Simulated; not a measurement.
## Run report: SrLaGaO4, band-structure calculation (part 2 of 2)

The same run, continued: SrLaGaO4 (I4mm, 7 atoms in the cell); DFT, HSE06, plane waves, PAW, no spin polarisation; cutoff 420 eV, 6×6×6 k-mesh, fixed occupations. The structure derives from a Materials Project entry. The geometry comes from this level: r2SCAN.

Geometry of the input (Å; fractional positions):
```
-1.9244  1.9244  6.2863
1.9244  -1.9244  6.2863
1.9244  1.9244  -6.2863
Sr 0.6419  0.6419  0.0000
La 0.3583  0.3583  -0.0000
Ga 0.0066  0.0066  -0.0000
O  0.9950  0.4950  0.5000
O  0.4950  0.9950  0.5000
O  0.8351  0.8351  -0.0000
O  0.1681  0.1681  -0.0000
```

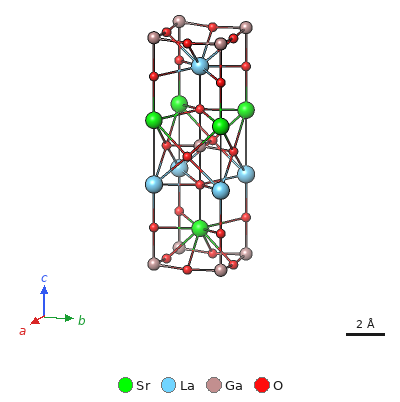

Fig. 1: The input geometry (ball-and-stick view of the cell 2 times as large as that of the calculation, set on its symmetry axes, seen slightly off an axis). An atom can appear more than once, as a periodic image.

## Output, continued
```
--- Forces (eV/Å), atoms counted from 1 ---
  atom   1  Sr     0.00000000     0.00000000     0.00759624
  atom   2  La    -0.00000000     0.00000000     0.09273349
  atom   3  Ga     0.00000000     0.00000000     0.02448875
  atom   4  O      0.00000000     0.00000000    -0.08626847
  atom   5  O     -0.00000000     0.00000000    -0.08626847
  atom   6  O      0.00000000     0.00000000    -0.02558989
  atom   7  O      0.00000000    -0.00000000     0.07329133
  max |Σ_I F_I| component: 1.70e-5 eV/Å
--- Stress (GPa, compression-positive) ---
       -0.708745       0.000000       0.000000
        0.000000      -0.708745       0.000000
       -0.000000      -0.000000      -1.169644
  P = ⅓ Tr σ = -0.8624 GPa (-8.624 kbar)
--- Band table (eV; the first three rows and the last of 30) ---
  k-point 0: bands = ["-25.1363", "-23.1001", "-10.8620", "-9.4486", "-8.8196", "-8.3342", "-5.9308", "-5.9308", "-5.8735", "-5.6026", "-5.6026", "-5.4227", "-5.3562", "-5.3005", "-5.3005", "-4.3365", "-4.0577", "4.1667", "4.1667", "5.1167", "6.5777", "6.8419", "7.6085", "7.6085", "8.1125", "8.1125", "8.6513", "8.6513", "8.7561", "14.3045", "14.7669", "15.5567", "16.1303", "16.4781"]
  k-point 1: bands = ["-25.1215", "-23.0641", "-10.6382", "-9.5298", "-8.9531", "-8.5630", "-6.0370", "-5.9342", "-5.7123", "-5.7006", "-5.5760", "-5.4251", "-5.3293", "-5.3013", "-5.0463", "-4.6257", "-4.2659", "3.1752", "5.1434", "5.2083", "6.9011", "6.9208", "7.0514", "7.6510", "7.7439", "7.8614", "8.0487", "8.6843", "8.8632", "14.7639", "16.0093", "16.0976", "16.4501", "16.6251"]
  k-point 2: bands = ["-25.0936", "-22.9945", "-10.1324", "-9.6932", "-8.9107", "-8.5847", "-6.2859", "-6.0891", "-5.8389", "-5.8356", "-5.5299", "-5.5050", "-5.3533", "-5.3243", "-5.1319", "-5.1251", "-4.7248", "1.8536", "5.8618", "5.9783", "6.9300", "7.1548", "7.4271", "7.4772", "7.8175", "8.1323", "8.3324", "8.6755", "8.7886", "15.7882", "15.8025", "16.5041", "16.6373", "16.7551"]
  k-point 29: bands = ["-25.1344", "-23.1034", "-10.9370", "-9.4487", "-8.6528", "-8.3160", "-5.9495", "-5.9495", "-5.6869", "-5.6229", "-5.6229", "-5.4226", "-5.2548", "-5.2548", "-5.0228", "-4.8834", "-4.3366", "4.1968", "4.1968", "5.6732", "6.8812", "7.0300", "7.3282", "7.3282", "7.8876", "8.2862", "8.2862", "8.6542", "8.6542", "13.6825", "15.0306", "15.8154", "16.5277", "16.7242"]
```

## File bands.tsv
```
# k_distance	band_0	band_1	band_2	band_3	band_4	band_5	band_6	band_7	band_8	band_9	band_10	band_11	band_12	band_13	band_14	band_15	band_16	band_17	band_18	band_19	band_20	band_21	band_22	band_23	band_24	band_25	band_26	band_27	band_28	band_29	band_30	band_31	band_32	band_33
# fermi_ev = 8.863190
# lock_threshold_ev = 1e-6
# [0, 0, 0] at k_distance = 0.000000
# [0, 0, 0.5] at k_distance = 1.154331
# [0.25, 0.25, 0.25] at k_distance = 1.404205
# [0, 0.5, 0] at k_distance = 2.220440
# [0.5, 0.5, -0.5] at k_distance = 3.074066
# [0.2734289713, 0.7265710287, -0.2734289713] at k_distance = 3.813807
# [-0.2734289713, 0.2734289713, 0.2734289713] at k_distance = 4.336448
# [-0.0468579426, 0.0468579426, 0.5] at k_distance = 5.076189
# [0.5, 0.5, -0.0468579426] at k_distance = 5.598831
# [-0.125, 0.125, 0.125] at k_distance = 6.551165
# levels_relative_to = fermi_ev
# free_energy_ev = -15863.088857
# largest_residual_norms_ev = 9.914e-5 8.183e-5 4.849e-4 4.885e-4 4.649e-4 3.402e-4 3.983e-4 4.079e-4 4.069e-4 4.446e-4 4.482e-4 6.915e-4 5.451e-4 4.885e-4 5.251e-4 4.215e-4 3.475e-4 1.469e-3 1.765e-3 1.370e-3 1.736e-3 1.795e-3 1.350e-3 1.775e-3 1.903e-3 1.901e-3 1.550e-3 1.379e-3 1.037e-3 1.169e-3 2.075e-3 2.994e-3 1.971e-3 3.142e-3
0.000000	-33.999480	-31.963294	-19.725160	-18.311750	-17.682759	-17.197431	-14.794035	-14.794035	-14.736666	-14.465743	-14.465743	-14.285845	-14.219363	-14.163658	-14.163658	-13.199724	-12.920932	-4.696444	-4.696444	-3.746496	-2.285453	-2.021276	-1.254686	-1.254686	-0.750724	-0.750724	-0.211873	-0.211873	-0.107126	5.441318	5.903755	6.693505	7.267151	7.614899
1.154331	-33.943564	-31.824139	-18.654260	-18.638437	-17.620738	-17.276058	-15.272863	-15.061823	-15.051003	-14.745918	-14.484099	-14.387464	-14.253499	-14.233205	-14.222838	-14.184467	-13.885440	-7.556977	-3.101487	-2.034251	-1.965528	-1.792669	-1.151248	-1.105646	-0.538763	-0.244392	-0.132754	-0.119607	-0.008259	6.500937	7.290904	7.586521	7.710432	7.717631
1.404205	-33.943565	-31.824140	-18.646398	-18.646398	-17.601718	-17.305307	-15.181084	-15.181084	-14.926180	-14.745945	-14.590305	-14.358288	-14.358288	-14.200931	-14.190291	-14.190291	-13.852324	-7.536963	-3.290627	-1.932375	-1.932375	-1.658359	-1.115360	-1.115360	-0.383760	-0.327139	-0.327139	-0.132834	-0.008361	6.869879	6.869879	7.587553	7.718538	7.718538
2.220440	-33.968926	-31.890004	-19.355556	-18.636101	-17.739030	-17.605972	-14.760589	-14.752518	-14.698226	-14.546628	-14.376936	-14.313782	-14.272534	-14.074841	-13.936504	-13.510200	-13.380526	-4.906268	-4.284824	-3.342906	-3.050653	-2.052874	-1.918177	-1.784072	-1.472414	-0.994132	-0.655423	-0.297747	-0.270616	7.267144	7.321511	7.706845	7.845402	7.876439
3.074066	-33.997604	-31.966580	-19.800195	-18.311883	-17.516015	-17.179152	-14.812664	-14.812664	-14.550095	-14.486102	-14.486102	-14.285800	-14.118012	-14.118012	-13.886018	-13.746607	-13.199807	-4.666342	-4.666342	-3.190039	-1.981952	-1.833191	-1.534973	-1.534973	-0.975542	-0.577039	-0.577039	-0.208994	-0.208994	4.819306	6.167450	6.952228	7.664463	7.861042
3.813807	-33.969446	-31.891844	-19.397049	-18.581928	-17.797481	-17.533946	-14.765876	-14.759990	-14.714879	-14.488644	-14.374705	-14.314533	-14.308866	-14.080464	-13.878047	-13.561596	-13.405020	-4.883927	-4.282231	-3.219086	-3.023707	-2.138804	-2.064248	-1.677389	-1.493940	-0.933174	-0.745664	-0.392834	-0.090814	7.020260	7.492064	7.660697	7.850766	7.870908
4.336448	-33.969446	-31.891844	-19.397049	-18.581928	-17.797481	-17.533946	-14.765876	-14.759990	-14.714879	-14.488644	-14.374705	-14.314533	-14.308866	-14.080464	-13.878047	-13.561596	-13.405020	-4.883927	-4.282231	-3.219086	-3.023707	-2.138804	-2.064248	-1.677389	-1.493940	-0.933174	-0.745664	-0.392834	-0.090814	7.020260	7.492064	7.660697	7.850766	7.870908
5.076189	-33.944646	-31.827040	-18.694306	-18.646808	-17.601050	-17.294736	-15.228593	-15.063031	-15.053799	-14.762806	-14.440913	-14.376443	-14.255195	-14.222951	-14.190738	-14.184012	-13.875997	-7.502401	-3.102659	-2.080278	-2.036347	-1.720401	-1.148164	-1.126411	-0.618270	-0.247024	-0.208772	-0.137232	-0.052065	6.554292	7.230197	7.676228	7.703198	7.710408
5.598831	-33.944646	-31.827040	-18.694306	-18.646808	-17.601050	-17.294736	-15.228593	-15.063031	-15.053799	-14.762806	-14.440913	-14.376443	-14.255195	-14.222951	-14.190738	-14.184012	-13.875997	-7.502401	-3.102659	-2.080278	-2.036347	-1.720401	-1.148164	-1.126411	-0.618270	-0.247024	-0.208772	-0.137232	-0.052065	6.554292	7.230197	7.676228	7.703198	7.710408
6.551165	-33.984397	-31.926700	-19.496760	-18.482922	-17.758673	-17.489249	-14.785579	-14.757911	-14.658699	-14.474616	-14.462282	-14.262211	-14.168950	-14.124514	-14.012654	-13.467705	-13.115626	-4.985129	-4.511553	-3.704715	-2.222177	-1.662059	-1.626100	-1.463732	-1.084154	-1.029250	-0.797853	-0.636269	0.035515	5.996779	7.391471	7.496917	7.718898	7.785280
```

## File rho_z.tsv
```
# z_ang	rho[e/angstrom^3]
# format = dft-planar-average/11
# lattice	-1.924441210	1.924441210	6.286342549
# lattice	1.924441210	-1.924441210	6.286342549
# lattice	1.924441210	1.924441210	-6.286342549
# sites	7
# site	38	0.000000000	0.000000000	8.070459536
# site	57	0.000000000	0.000000000	4.504914587
# site	31	0.000000000	0.000000000	0.083028519
# site	8	0.000000000	1.924441210	6.223385266
# site	8	1.924441210	0.000000000	6.223385266
# site	8	0.000000000	0.000000000	10.499709454
# site	8	0.000000000	0.000000000	2.113172668
0.000000	1.278127e0
0.253711	1.216125e0
0.507421	1.059876e0
0.761132	8.716948e-1
1.014842	7.007025e-1
1.268553	5.663122e-1
1.522264	4.689796e-1
1.775974	4.043423e-1
2.029685	3.706141e-1
2.283395	3.672935e-1
2.537106	3.889364e-1
2.790817	4.232567e-1
3.044527	4.557793e-1
3.298238	4.750575e-1
3.551948	4.750575e-1
3.805659	4.557793e-1
4.059370	4.232567e-1
4.313080	3.889364e-1
4.566791	3.672935e-1
4.820501	3.706141e-1
5.074212	4.043423e-1
5.327923	4.689796e-1
5.581633	5.663122e-1
5.835344	7.007025e-1
6.089054	8.716948e-1
6.342765	1.059876e0
6.596476	1.216125e0
```

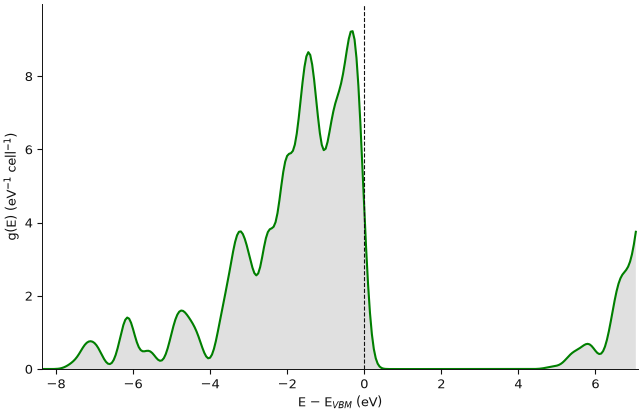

Fig. 2: Density of states (the curve is built from the levels of the k mesh with Gaussians 0.4 eV wide, which also blur the band edges), with energies from the valence-band top. There is a gap of 4.82 eV on the k-point mesh. Small ripples come from the finite k-point mesh.

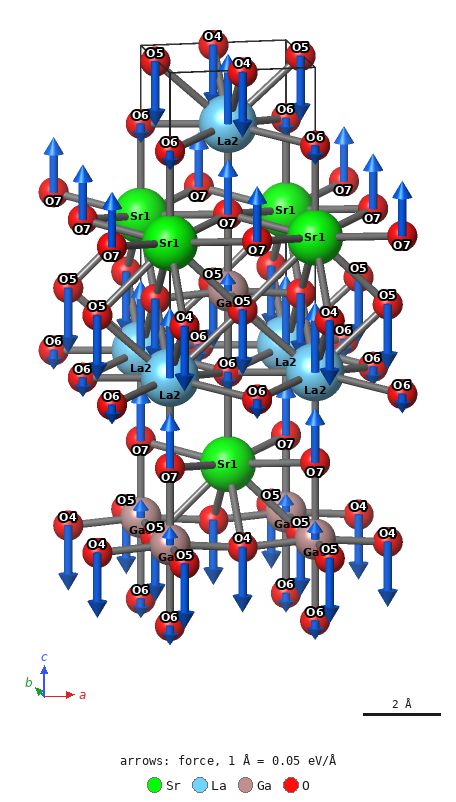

Fig. 3: Forces on the atoms as blue arrows (ball-and-stick view of the cell 2 times as large as that of the calculation, set on its symmetry axes, seen slightly off an axis; bonded neighbours outside the cell are drawn too; atoms are numbered from 1 in the order of the input). The largest act on La2 (0.09 eV/Å); O4, O5 (0.09 eV/Å); O7 (0.07 eV/Å). The geometry is not a stationary point of this energy.

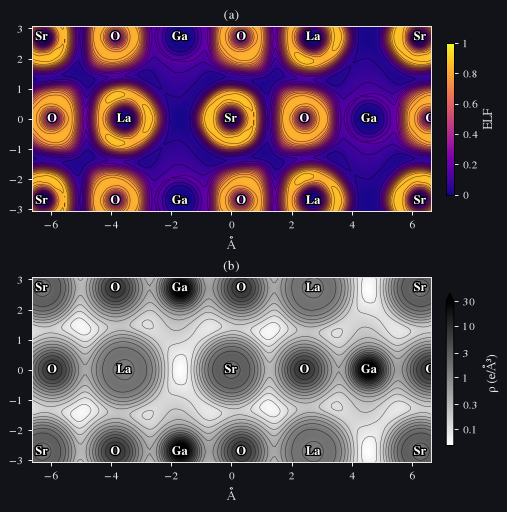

Fig. 4: (a) ELF; (b) valence pseudo-density on the (11̄0) plane of the conventional cell. The section cuts through Sr, La, Ga and O sites. La–O (2.39 Å): ρ at the midpoint is about 0.47 e/Å³; the ELF is about 0.25 at the midpoint. Sr–O (2.43 Å): ρ is about 0.31 e/Å³ halfway; the ELF peaks at about 0.85 in the valence shell of O, 0.6 Å from its nucleus, and drops to about 0.10 between the two atoms, which marks a largely ionic contact. Ga–O (2.03 Å): ρ is about 0.56 e/Å³ halfway; the ELF is about 0.30 at the midpoint. Ga–O (2.16 Å): ρ at the midpoint is about 0.42 e/Å³; the ELF is about 0.25 at the midpoint. Away from the nuclei the density in this plane falls to 0.05 e/Å³ at its lowest. The strong features right at Sr and La lie inside the PAW spheres (semicore, d or f shells) and say nothing about bonding. In a PAW calculation such maps are meaningful between the atoms, not at the nuclei.

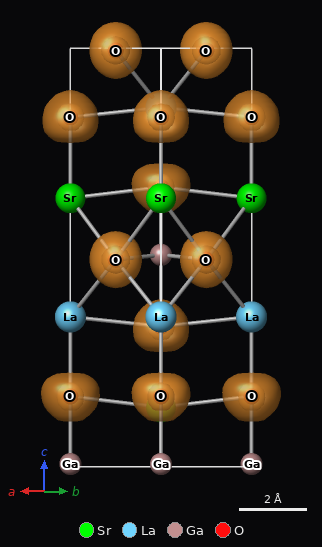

Fig. 5: Isosurface of the electron localisation function at 0.75 (orange), seen along [110]. Core shells and regions of very low density are left out. Sticks mark near contacts. The outline is the cell set on symmetry axes. Profiles from the grid: Ga–O (1.93 Å): the ELF is about 0.30 at the midpoint. La–O (2.39 Å): the ELF is about 0.25 at the midpoint.

## Key numbers

```json
{"quantity": "outcome", "value": "converged"}
{"quantity": "space group (tolerance 0.01 Å)", "value": "I4mm (107)"}
{"quantity": "electrons treated", "value": "58"}
{"quantity": "free energy", "value": "−15863.0889 eV"}
{"quantity": "Fermi energy", "value": "8.863 eV"}
{"quantity": "gap on the k-point mesh", "value": "4.82 eV"}
{"quantity": "pressure", "value": "−0.86 GPa"}
{"quantity": "largest force (length of the vector)", "value": "0.093 eV/Å"}
{"quantity": "wall time", "value": "5 min (CPU time 18 min)"}
{"quantity": "peak memory", "value": "3.7 GiB"}
```

The program warns: the exchange loop's threshold is looser than advised for the stress; the SCF threshold is looser than advised for the printed stress.

Hardware used: 4 threads of Arm Neoverse V2. The host was shared, and the program was a development build.
